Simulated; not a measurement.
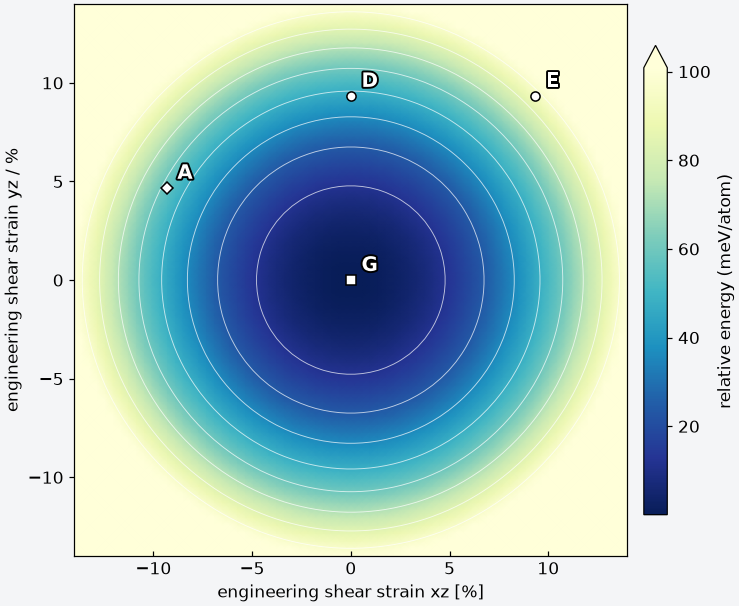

Ni (Im-3m, No. 229; 1 atom in the cell). 
- The energy is mapped over two homogeneous strains (x, y and z along the cube axes).
- The first coordinate is: engineering shear strain xz; the second: engineering shear strain yz.
- Nothing is relaxed (symmetry fixes all fractional coordinates).
- The scan uses a 7 × 7 grid; 10 points were computed and 39 follow by symmetry.
- Points are written as (first, second).
- Energies are in meV/atom, from the lowest grid point.
- The electronic state followed may not be the lowest one.
- Computed with DFT PBE, scalar-relativistic, plane waves, PAW. Settings: cutoff 520 eV, k-mesh 22×22×22, gaussian smearing 0.15 eV, spin-polarised.

Drawn: a smooth colour map with a few white contour lines, one colour for all values above the top of the scale, lettered points. Between grid points the surface is interpolated.

Q: What kind of point is each of A, D, E, G: minimum, saddle, maximum or slope?

A: A: on a slope; D: on a slope; E: on a slope; G: minimum. (In these two coordinates alone; a stationary point may lie a little off the grid point.)

Q: Which space group has the cell at each letter?

A: A: P-1; D: Fmmm; E: C2/m; G: Im-3m.

PAW datasets: the set soft_1.

Cost: the run behind this took 40 min (wall time) on one thread of Arm Neoverse N1. The command was `dft run input.yaml --threads 1 --pin off --max-ram 2048MiB --backend cpu --events-out ev --progress --plain --runs-dir out`. The host was shared with other jobs. The program was a development build.
